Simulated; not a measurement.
# Zr₆H₃N₇: geometry relaxation (part 4 of 4)

Continued. System: Zr₆H₃N₇ (slab, 32 atoms in the cell). Method: DFT PBE+D3(BJ), scalar-relativistic, plane waves, PAW, no spin polarisation; cutoff 420 eV, 3×3×1 k-mesh, Gaussian smearing of 0.1 eV. The structure derives from an entry of the Crystallography Open Database. The input holds or restrains some coordinates. It belongs to a series of runs on one base structure; here: 2 NH3 a cell, inverted, over a top N site.

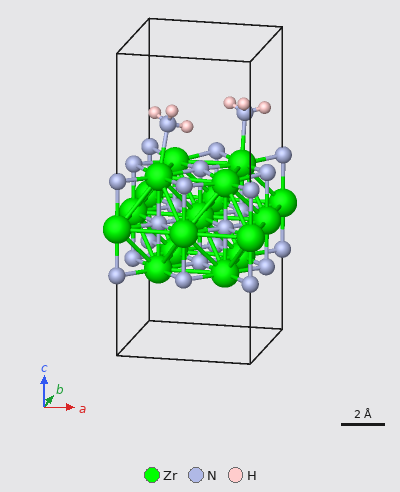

The geometry at step 20 of the log (ball-and-stick view of the cell of the calculation, with the vacuum cut short, seen slightly off an axis).

Trajectory as extended XYZ, continued:
```
32
Lattice="6.4476 0.0000 0.0000 0.0000 6.4476 0.0000 0.0000 0.0000 24.1646" Properties=species:S:1:pos:R:3:forces:R:3 step=6 energy=-55721.39579
Zr    1.6119    1.6119    8.0000    0.0120   0.0247   1.3031
Zr    1.6119    4.8357    8.0000    0.0124   0.0035   1.2812
Zr    4.8357    1.6119    8.0000    0.0147   0.0098   1.2782
Zr    4.8357    4.8357    8.0000    0.0194   0.0184   1.3396
N     3.2238    3.2238    8.0000    0.0163   0.0327  -1.2416
N     3.2238    0.0000    8.0000    0.0374   0.0404  -1.2392
N     0.0000    3.2238    8.0000    0.0382   0.0341  -1.2713
N     0.0000    0.0000    8.0000    0.0198   0.0370  -1.2556
Zr    3.2407    3.2449   10.2449    0.0228   0.0265   0.0131
Zr    3.2401    0.0166   10.2446    0.0330  -0.0184   0.0210
Zr    0.0132    3.2445   10.2433   -0.0153   0.0296   0.0089
Zr    0.0140    0.0175   10.2434   -0.0217  -0.0190   0.0254
N     4.8509    4.8548   10.2129   -0.0022  -0.0008  -0.0574
N     4.8503    1.6314   10.1976    0.0008   0.0010  -0.0115
N     1.6270    4.8549   10.1988   -0.0008   0.0043  -0.0033
N     1.6272    1.6307   10.2067   -0.0010   0.0002  -0.0128
Zr    4.8717    4.8806   12.4476    0.0051  -0.0006   0.2070
Zr    4.8649    1.6532   12.3877   -0.0063   0.0654  -0.0222
Zr    1.6426    4.8721   12.3905    0.0157   0.0215  -0.0109
Zr    1.6450    1.6561   12.4136   -0.0085  -0.0127   0.0278
N     0.0400    0.0463   12.5857    0.0142   0.0265  -0.0503
N     0.0306    3.2622   12.5928    0.0237   0.0097  -0.0150
N     3.2530    0.0413   12.6039    0.0120   0.0190  -0.0369
N     3.2592    3.2643   12.5991   -0.0081   0.0056  -0.0138
N     2.4421    3.2695   15.6586    0.1262   0.2760   0.3027
H     3.0183    3.3980   14.8161    0.0045  -0.0488  -0.0767
H     1.8317    4.1022   15.6866    0.1097  -0.3062   0.0610
H     3.0937    3.3808   16.4551   -0.3008  -0.0307  -0.3218
N     5.2743    5.9210   15.2422    0.2786   0.1363   0.2167
H     5.9856    6.4347   14.6890   -0.1736  -0.1742   0.1233
H     4.4680    6.5521   15.3135   -0.0307  -0.0984  -0.0167
H     5.6559    5.8398   16.2047   -0.2460  -0.1123  -0.5477
32
Lattice="6.4476 0.0000 0.0000 0.0000 6.4476 0.0000 0.0000 0.0000 24.1646" Properties=species:S:1:pos:R:3:forces:R:3 step=11 energy=-55721.75095
Zr    1.6119    1.6119    8.0000    0.0275   0.0336   1.3471
Zr    1.6119    4.8357    8.0000    0.0274   0.0371   1.3013
Zr    4.8357    1.6119    8.0000    0.0225   0.0212   1.2829
Zr    4.8357    4.8357    8.0000    0.0290   0.0599   1.2674
N     3.2238    3.2238    8.0000    0.0041   0.0495  -1.2671
N     3.2238    0.0000    8.0000    0.0321   0.0808  -1.2827
N     0.0000    3.2238    8.0000    0.0602   0.0561  -1.2699
N     0.0000    0.0000    8.0000    0.0289   0.0740  -1.2639
Zr    3.2463    3.2641   10.2461   -0.0020   0.0071  -0.0572
Zr    3.2485    0.0293   10.2458   -0.0105  -0.0152  -0.0435
Zr    0.0132    3.2653   10.2463   -0.0113  -0.0072  -0.0704
Zr    0.0120    0.0291   10.2477   -0.0031  -0.0051  -0.0767
N     4.8536    4.8691   10.1957   -0.0118  -0.0047  -0.0255
N     4.8537    1.6474   10.1916   -0.0053   0.0041  -0.0102
N     1.6288    4.8710   10.1942    0.0067  -0.0015  -0.0106
N     1.6288    1.6454   10.2057    0.0017   0.0039   0.0087
Zr    4.8716    4.9040   12.4761    0.0056   0.0734   0.1159
Zr    4.8694    1.6910   12.3737    0.0015  -0.0450   0.0951
Zr    1.6444    4.9033   12.3779    0.0155   0.0366   0.0917
Zr    1.6471    1.6846   12.4193    0.0076  -0.0350   0.0444
N     0.0467    0.0828   12.5759    0.0133   0.0015  -0.0718
N     0.0385    3.2910   12.5949   -0.0047   0.0173   0.0106
N     3.2534    0.0757   12.5835   -0.0058   0.0038  -0.0244
N     3.2611    3.2954   12.5891   -0.0074  -0.0023   0.0180
N     2.3531    3.0313   15.5273    0.0751   0.0708  -0.0697
H     2.9333    3.3198   14.7200   -0.1037  -0.0679   0.0919
H     1.6236    3.7469   15.6218   -0.0023  -0.0909  -0.0274
H     2.9410    3.1181   16.3635   -0.0448  -0.0593  -0.0564
N     5.0776    5.6061   14.8975    0.2527   0.0927   0.3607
H     5.8548    6.2650   14.6777   -0.2951  -0.3398   0.1113
H     4.2631    6.1900   15.1274    0.0083  -0.1180  -0.0769
H     5.3347    5.1029   15.7639   -0.1116   0.0695  -0.4358
32
Lattice="6.4476 0.0000 0.0000 0.0000 6.4476 0.0000 0.0000 0.0000 24.1646" Properties=species:S:1:pos:R:3:forces:R:3 step=15 energy=-55722.00229
Zr    1.6119    1.6119    8.0000    0.0254   0.0387   1.4141
Zr    1.6119    4.8357    8.0000    0.0253   0.0212   1.3165
Zr    4.8357    1.6119    8.0000    0.0108   0.0290   1.3243
Zr    4.8357    4.8357    8.0000    0.0194   0.0485   1.2501
N     3.2238    3.2238    8.0000   -0.0052   0.0361  -1.2910
N     3.2238    0.0000    8.0000    0.0278   0.0701  -1.2966
N     0.0000    3.2238    8.0000    0.0516   0.0454  -1.2847
N     0.0000    0.0000    8.0000    0.0199   0.0642  -1.2818
Zr    3.2404    3.2562   10.2442   -0.0075  -0.0075   0.0160
Zr    3.2415    0.0262   10.2442   -0.0070   0.0108   0.0067
Zr    0.0112    3.2561   10.2444    0.0116  -0.0091   0.0155
Zr    0.0091    0.0253   10.2440    0.0089   0.0091   0.0132
N     4.8485    4.8624   10.1849    0.0030   0.0033  -0.0059
N     4.8495    1.6413   10.1966   -0.0020  -0.0043  -0.0020
N     1.6251    4.8653   10.1948   -0.0033  -0.0037  -0.0035
N     1.6245    1.6396   10.2169    0.0016   0.0016  -0.0438
Zr    4.8628    4.8909   12.4714    0.0039   0.0164   0.0053
Zr    4.8676    1.6704   12.3843   -0.0018  -0.0140   0.0053
Zr    1.6340    4.9010   12.3821   -0.0096  -0.0116  -0.0012
Zr    1.6404    1.6710   12.4554    0.0084   0.0351   0.1273
N     0.0332    0.0656   12.5835    0.0077   0.0029  -0.0149
N     0.0312    3.2814   12.5952   -0.0108  -0.0008  -0.0284
N     3.2470    0.0638   12.5833   -0.0026  -0.0074  -0.0142
N     3.2552    3.2854   12.5784    0.0216   0.0169  -0.0549
N     2.1496    2.6793   15.2418    0.2248   0.0877   0.0950
H     2.8167    3.1659   14.6090   -0.1393  -0.1755   0.1674
H     1.4142    3.3658   15.4507   -0.0351  -0.1100  -0.0420
H     2.6412    2.5099   16.1376   -0.1997  -0.0714  -0.3966
N     4.9575    5.3324   14.8837    0.0402  -0.0545   0.0506
H     5.7544    5.9832   14.9105   -0.0415  -0.0727   0.0325
H     4.1201    5.8656   15.1399   -0.0250  -0.0204   0.0047
H     5.1077    4.6093   15.5944   -0.0168   0.0303  -0.0755
32
Lattice="6.4476 0.0000 0.0000 0.0000 6.4476 0.0000 0.0000 0.0000 24.1646" Properties=species:S:1:pos:R:3:forces:R:3 step=20 energy=-55722.33059
Zr    1.6119    1.6119    8.0000    0.0302   0.0530   1.4398
Zr    1.6119    4.8357    8.0000    0.0289   0.0174   1.4039
Zr    4.8357    1.6119    8.0000    0.0101   0.0442   1.4212
Zr    4.8357    4.8357    8.0000    0.0201   0.0403   1.3704
N     3.2238    3.2238    8.0000    0.0005   0.0416  -1.3177
N     3.2238    0.0000    8.0000    0.0369   0.0579  -1.3037
N     0.0000    3.2238    8.0000    0.0381   0.0523  -1.3042
N     0.0000    0.0000    8.0000    0.0056   0.0516  -1.2874
Zr    3.2330    3.2502   10.2488    0.0609   0.0142  -0.1154
Zr    3.2373    0.0303   10.2508   -0.0439  -0.0187  -0.1446
Zr    0.0169    3.2500   10.2510   -0.0627  -0.0052  -0.1447
Zr    0.0104    0.0284   10.2517    0.0417  -0.0008  -0.1874
N     4.8481    4.8633   10.1891   -0.0160  -0.0415  -0.0767
N     4.8480    1.6367   10.2030   -0.0042   0.0455  -0.1045
N     1.6226    4.8618   10.1995    0.0188   0.0276  -0.1022
N     1.6231    1.6388   10.2097    0.0017  -0.0259  -0.1018
Zr    4.8621    4.8918   12.4637   -0.0506  -0.0860   0.0979
Zr    4.8653    1.6586   12.3795   -0.0332   0.0852   0.1427
Zr    1.6285    4.8980   12.3750    0.0554  -0.0173   0.1551
Zr    1.6330    1.6650   12.4864    0.0252  -0.0009   0.0804
N     0.0262    0.0586   12.5751    0.0113  -0.0034   0.0510
N     0.0270    3.2801   12.5747   -0.0302  -0.0114   0.0300
N     3.2482    0.0576   12.5744   -0.0243  -0.0062   0.0331
N     3.2535    3.2849   12.5534    0.0230   0.0022   0.0294
N     1.9192    2.2774   14.9148    0.1163   0.1049   0.1476
H     2.6822    2.9341   14.6599   -0.1470  -0.1904   0.0966
H     1.1462    2.8620   15.2605   -0.0165  -0.1144  -0.0843
H     2.2495    1.7207   15.7155   -0.0786  -0.0374  -0.2330
N     4.9299    5.2229   14.8843   -0.0084  -0.0076  -0.0165
H     5.7219    5.8672   15.0054   -0.0047  -0.0209   0.0231
H     4.0806    5.7248   15.1690    0.0088  -0.0319   0.0095
H     5.0648    4.4334   15.5225   -0.0131  -0.0189  -0.0057
32
Lattice="6.4476 0.0000 0.0000 0.0000 6.4476 0.0000 0.0000 0.0000 24.1646" Properties=species:S:1:pos:R:3:forces:R:3 step=25 energy=-55722.50658
Zr    1.6119    1.6119    8.0000    0.0069   0.0178   1.3540
Zr    1.6119    4.8357    8.0000    0.0050   0.0079   1.3878
Zr    4.8357    1.6119    8.0000    0.0024   0.0108   1.3888
Zr    4.8357    4.8357    8.0000    0.0051   0.0160   1.3527
N     3.2238    3.2238    8.0000   -0.0045   0.0078  -1.3650
N     3.2238    0.0000    8.0000    0.0124   0.0128  -1.3654
N     0.0000    3.2238    8.0000    0.0123   0.0126  -1.3656
N     0.0000    0.0000    8.0000   -0.0043   0.0082  -1.3649
Zr    3.2259    3.2307   10.2418    0.0032  -0.0013  -0.0063
Zr    3.2270    0.0072   10.2419   -0.0039   0.0000  -0.0069
Zr    0.0032    3.2310   10.2419   -0.0034  -0.0017  -0.0066
Zr    0.0022    0.0070   10.2417    0.0019  -0.0009  -0.0056
N     4.8379    4.8414   10.1835    0.0012  -0.0006  -0.0016
N     4.8381    1.6186   10.1965    0.0021   0.0032  -0.0038
N     1.6144    4.8425   10.1964    0.0008   0.0022  -0.0024
N     1.6141    1.6175   10.1838    0.0004   0.0001  -0.0025
Zr    4.8407    4.8484   12.4703   -0.0019   0.0035  -0.0003
Zr    4.8413    1.6251   12.3888   -0.0049  -0.0066   0.0118
Zr    1.6168    4.8498   12.3889   -0.0026  -0.0095   0.0090
Zr    1.6164    1.6244   12.4705    0.0013   0.0076   0.0027
N     0.0076    0.0153   12.5732   -0.0081  -0.0052  -0.0029
N     0.0035    3.2378   12.5732    0.0064   0.0015  -0.0033
N     3.2273    0.0140   12.5733    0.0058   0.0029  -0.0018
N     3.2317    3.2394   12.5714   -0.0090  -0.0068  -0.0020
N     1.6834    1.7980   14.8905    0.0028  -0.0130   0.0024
H     2.4778    2.4087   15.1191   -0.0016  -0.0094   0.0117
H     0.8369    2.2504   15.2550   -0.0131  -0.0105  -0.0034
H     1.8117    0.9183   15.4025   -0.0064  -0.0156  -0.0093
N     4.8819    4.9874   14.8921    0.0171  -0.0140   0.0050
H     5.6734    5.5860   15.1603   -0.0136  -0.0152   0.0053
H     4.0273    5.4321   15.2476   -0.0047  -0.0068   0.0018
H     4.9922    4.0905   15.3791   -0.0038   0.0056  -0.0104
32
Lattice="6.4476 0.0000 0.0000 0.0000 6.4476 0.0000 0.0000 0.0000 24.1646" Properties=species:S:1:pos:R:3:forces:R:3 step=30 energy=-55722.51649
Zr    1.6119    1.6119    8.0000    0.0020   0.0066   1.3554
Zr    1.6119    4.8357    8.0000    0.0013   0.0049   1.3908
Zr    4.8357    1.6119    8.0000    0.0020   0.0046   1.3906
Zr    4.8357    4.8357    8.0000    0.0024   0.0069   1.3563
N     3.2238    3.2238    8.0000   -0.0059  -0.0040  -1.3734
N     3.2238    0.0000    8.0000    0.0041  -0.0011  -1.3730
N     0.0000    3.2238    8.0000    0.0041  -0.0010  -1.3735
N     0.0000    0.0000    8.0000   -0.0059  -0.0041  -1.3733
Zr    3.2240    3.2247   10.2411   -0.0011  -0.0017   0.0010
Zr    3.2242    0.0010   10.2412   -0.0002  -0.0013   0.0002
Zr    0.0004    3.2248   10.2411    0.0001  -0.0013   0.0006
Zr    0.0002    0.0009   10.2411   -0.0006  -0.0015   0.0005
N     4.8357    4.8359   10.1830    0.0004   0.0008  -0.0005
N     4.8360    1.6127   10.1963    0.0001   0.0012  -0.0005
N     1.6122    4.8365   10.1964    0.0003   0.0008  -0.0006
N     1.6119    1.6120   10.1828    0.0006   0.0014   0.0005
Zr    4.8360    4.8367   12.4699    0.0012   0.0021  -0.0002
Zr    4.8355    1.6117   12.3898   -0.0003  -0.0018   0.0015
Zr    1.6119    4.8353   12.3900   -0.0016  -0.0005  -0.0002
Zr    1.6122    1.6129   12.4697    0.0008   0.0023   0.0004
N     0.0014    0.0017   12.5721   -0.0011  -0.0012  -0.0007
N    -0.0006    3.2248   12.5722    0.0011   0.0005  -0.0006
N     3.2231    0.0010   12.5723    0.0020   0.0001  -0.0010
N     3.2252    3.2255   12.5722   -0.0014  -0.0013  -0.0004
N     1.6259    1.6631   14.8929   -0.0015  -0.0017  -0.0013
H     2.4031    2.2435   15.2310    0.0000  -0.0022   0.0010
H     0.7569    2.0693   15.2598   -0.0014   0.0005   0.0012
H     1.7315    0.7312   15.3108    0.0015  -0.0014  -0.0003
N     4.8537    4.8906   14.8932   -0.0013  -0.0009  -0.0020
H     5.6357    5.4672   15.2264   -0.0005  -0.0021   0.0018
H     3.9886    5.3040   15.2613   -0.0013  -0.0007   0.0008
H     4.9548    3.9598   15.3147    0.0001  -0.0029  -0.0013
```

Key numbers:

```json
{"quantity": "outcome", "value": "converged under the restraints of the input"}
{"quantity": "electrons treated", "value": "220"}
{"quantity": "free energy", "value": "−55722.5165 eV"}
{"quantity": "work function, top face", "value": "2.23 eV"}
{"quantity": "work function, bottom face", "value": "2.41 eV"}
{"quantity": "Fermi energy", "value": "3.844 eV"}
{"quantity": "gap on the k-point mesh", "value": "0.15 eV"}
{"quantity": "final volume", "value": "1004.56 Å³"}
{"quantity": "work function (upper face)", "value": "2.23 eV"}
{"quantity": "largest force (length of the vector) at the end, held atoms and coordinates included", "value": "1.391 eV/Å"}
{"quantity": "hardware", "value": "4 threads of Arm Neoverse V1, 24 GiB of memory available, shared host"}
{"quantity": "wall time", "value": "19 min (CPU time 75 min)"}
{"quantity": "peak memory", "value": "2.9 GiB"}
```

Notes:

Warnings of the run: the density in the vacuum is higher than it should be, so vacuum levels may be off; the exchange-correlation potential is rough where the density is thin.
